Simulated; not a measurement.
Given this structure:

```
Os
1.0
     2.69907    0.00000    0.00000
     0.00000    2.80222    0.00000
     0.00000    0.00000    3.89000
Os
2
Direct
  0.00000 0.00000 0.00000
  0.50000 0.50000 0.50000
```

What does this file describe?

The element is osmium. The structure has Immm (No. 71) symmetry and a body-centred orthorhombic lattice. The cell holds two atoms. Around each Os lie twelve Os in a cuboctahedral arrangement at 2.70 to 2.80 Å. The bonds build a three-dimensional framework.

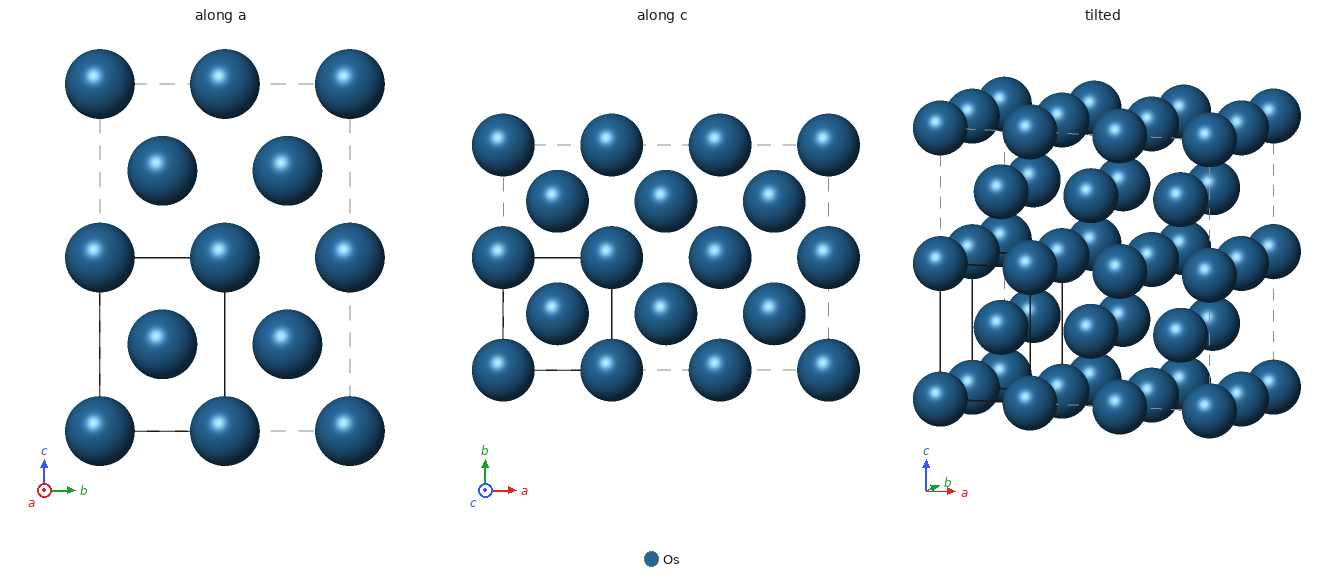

The figure gives a spheres-only picture of the atoms, viewed along the a axis, along the c axis and slightly off an axis. 3×2×2 cells are drawn; the solid outline is the conventional unit cell.

The starting point was a structure as deposited in the Crystallography Open Database. The cell was then strained or its atoms displaced on purpose. An electronic-structure calculation with the program was run on it.

At this level of theory the run's own cell isn't at rest (stretched, at -19 GPa), so its distances can differ from those at equilibrium, the more so the softer the solid.

The PBEsol single point behind this took 12 s of wall time on one thread of Arm Neoverse V2, with a peak memory of 0.42 GiB. The command was `dft run input.yaml --threads 1 --pin off --max-ram 2560MiB --backend cpu --events-out ev --progress --plain --runs-dir out`. The host was shared, and the program was a development build.
